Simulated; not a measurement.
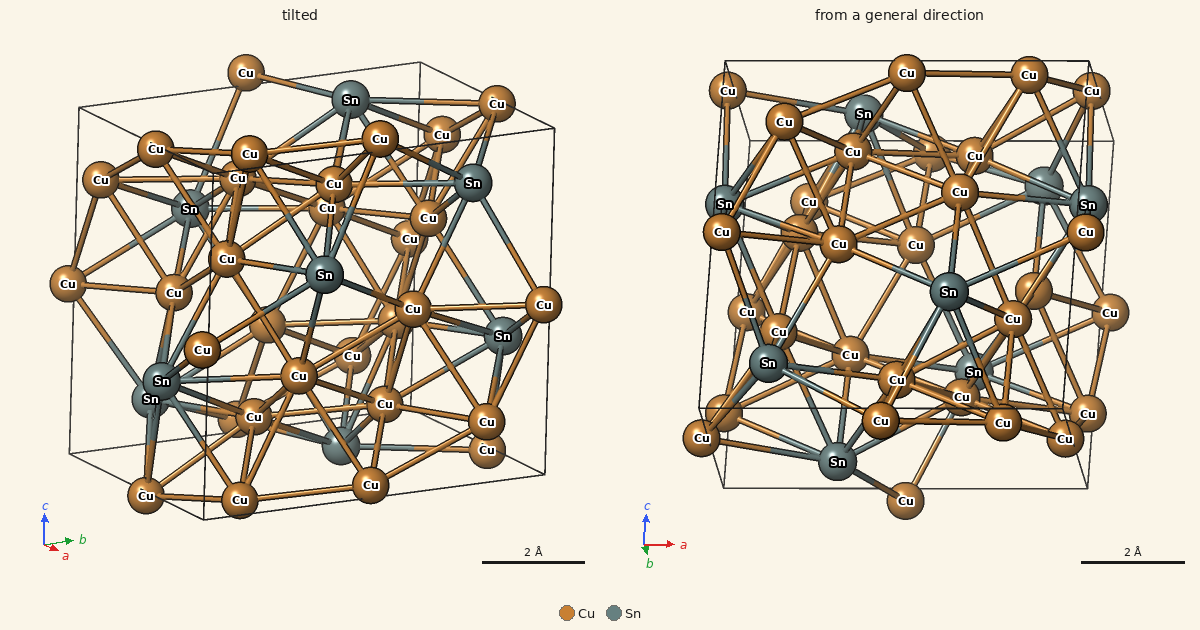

We look at a ball-and-stick model of the crystal slightly off an axis and from a general direction. The lines enclose the supercell; boundary atoms appear with their images. The host is Cu$_{3}$Sn, in a cell of 24 sites, and the cell is neutral.

### Spot the defect.

A tin vacancy. Around the empty site lie twelve Cu at about 2.7 Å.

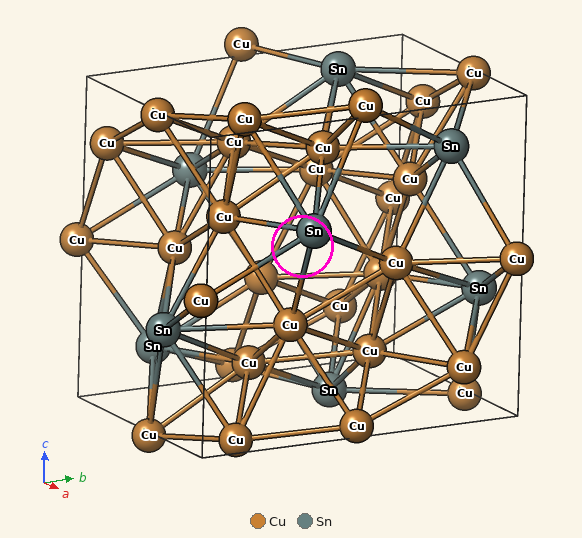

The same cell with a ring at the defect's site.

The atoms were relaxed in the host's cell with DFT PBE, scalar-relativistic, plane waves, PAW.

Run time: the PBE relaxation behind this needed 3.6 min of wall time on 4 threads of Intel Xeon Platinum 8259CL (Skylake/Cascade Lake). Shared machine; development build.
